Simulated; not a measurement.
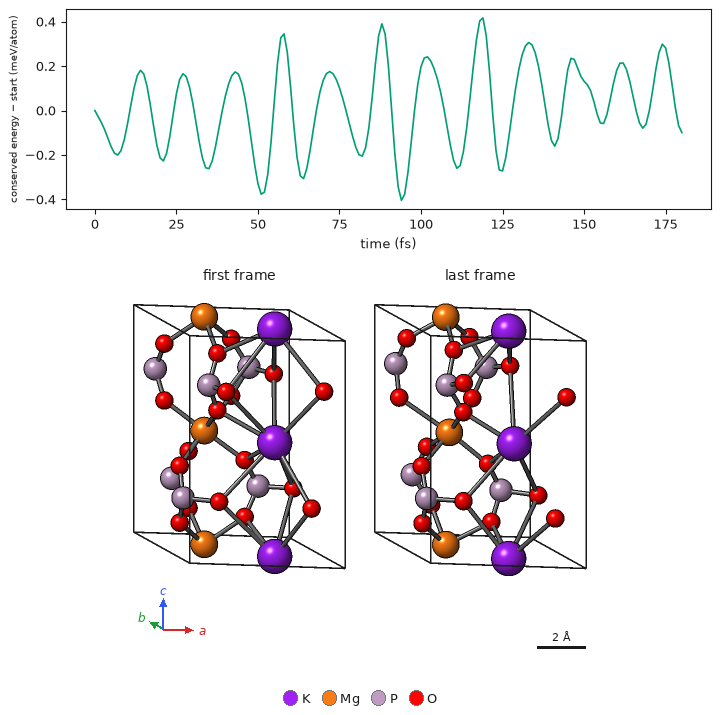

Molecular dynamics of a 28-atom cell of KMgP3O9 (set up in P-6c2), 180 fs long. Style: ball-and-stick. Shown: the simulation cell, slightly off an axis. Bonds to atoms that aren't drawn are left out.

Computed with DFT PBE, scalar-relativistic, plane waves, PAW. Run with plane-wave cutoff 420 eV; k-point mesh 2 × 2 × 1; Fermi-Dirac smearing 0.05 eV; Nosé-Hoover thermostat (NVT); set temperature 1200 K; time step 1 fs; thermostat time 100.0 fs.

Input file:
```yaml
crystal:
  lattice:
    - [6.67105, 0.0, 0.0]
    - [-3.335525, 5.777299, 0.0]
    - [0.0, 0.0, 9.86972]
  atoms:
    - { symbol: K, position: [0.6666667, 0.3333333, 0.0] }
    - { symbol: K, position: [0.6666667, 0.3333333, 0.5] }
    - { symbol: Mg, position: [0.3333333, 0.6666667, 0.0] }
    - { symbol: Mg, position: [0.3333333, 0.6666667, 0.5] }
    - { symbol: P, position: [0.223, 0.943, 0.25] }
    - { symbol: P, position: [0.72, 0.777, 0.25] }
    - { symbol: P, position: [0.057, 0.28, 0.25] }
    - { symbol: P, position: [0.057, 0.777, 0.75] }
    - { symbol: P, position: [0.223, 0.28, 0.75] }
    - { symbol: P, position: [0.72, 0.943, 0.75] }
    - { symbol: O, position: [0.258, 0.192, 0.25] }
    - { symbol: O, position: [0.934, 0.742, 0.25] }
    - { symbol: O, position: [0.808, 0.066, 0.25] }
    - { symbol: O, position: [0.808, 0.742, 0.75] }
    - { symbol: O, position: [0.258, 0.066, 0.75] }
    - { symbol: O, position: [0.934, 0.192, 0.75] }
    - { symbol: O, position: [0.323, 0.92, 0.125] }
    - { symbol: O, position: [0.597, 0.677, 0.375] }
    - { symbol: O, position: [0.08, 0.403, 0.125] }
    - { symbol: O, position: [0.323, 0.92, 0.375] }
    - { symbol: O, position: [0.597, 0.677, 0.125] }
    - { symbol: O, position: [0.08, 0.403, 0.375] }
    - { symbol: O, position: [0.08, 0.677, 0.875] }
    - { symbol: O, position: [0.323, 0.403, 0.625] }
    - { symbol: O, position: [0.597, 0.92, 0.875] }
    - { symbol: O, position: [0.08, 0.677, 0.625] }
    - { symbol: O, position: [0.323, 0.403, 0.875] }
    - { symbol: O, position: [0.597, 0.92, 0.625] }
basis:
  ecutwfc: 420.0
kpoints:
  mp_grid: { grid: [2, 2, 1] }
hamiltonian:
  xc: pbe
scf:
  occupations: { method: fermi_dirac, width: 0.05 }
  lower_state_search: "off"
md:
  timestep: 1
  n_steps: 180
  ensemble: nvt_nose_hoover
  temperature: 1200.0
  initial_velocities: maxwell_boltzmann
  seed: 945752
  nose_hoover: { tau: 100.0, chain_length: 5 }
```

Command:
```bash
dft run input.yaml --threads 2 --pin off --max-ram 5120MiB --backend cpu --events-out ev --progress --plain --runs-dir out
```

Question: Check the integration.

Answer: The conserved quantity stays between −0.4 and 0.42 meV per atom of its start. A straight-line fit has a slope that amounts to +0.17 meV per atom over 180 fs (0.1 % of the mean kinetic energy), and the ripple about it is 0.7 % of the kinetic energy's fluctuation. With a drift under 2 % and a ripple under 7 %, the integration is accurate. Over the second half the temperature averages 1120 K (spread ±145 K). The potential energy in the second half lies on average 53.7 meV per atom above the first frame.

Time and hardware: the PBE dynamics run behind this (28 atoms in its input) took 12 min on 2 threads of Arm Neoverse V1. The host was shared, and the program was a development build.
